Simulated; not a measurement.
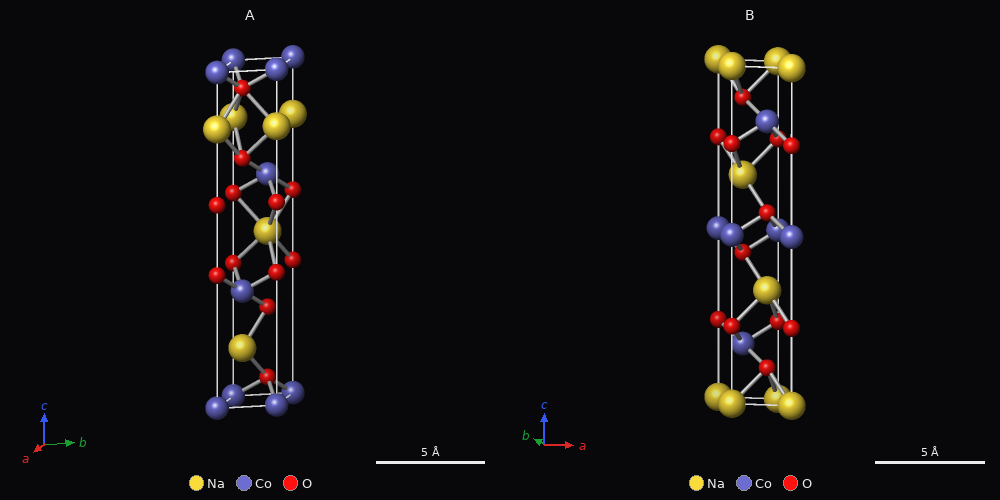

Two structures of NaCoO2, each relaxed to rest (conventional cells in solid outline, small ones repeated, not to one scale). Method: DFT, HSE06, plane waves, PAW, without spin polarisation (spin-restricted runs, not always the ground states).

Name structures A and B.

A: 12 atoms a cell on a rhombohedral (trigonal R) lattice, R3m. B: α-NaFeO₂ type, R-3m.

Which structure is more stable?

B is lower, by 33 meV/atom at this level of theory (energies at zero smearing). Volumes: A 9.4, B 9.3 Å³/atom.

Timing: of two timed runs behind this (HSE06 relaxation), the shorter needed 62 s of wall time and the longer 2.8 min, on 2 threads of AMD EPYC 9R45 (Zen 5) or Arm Neoverse V1. Shared hosts; development build.
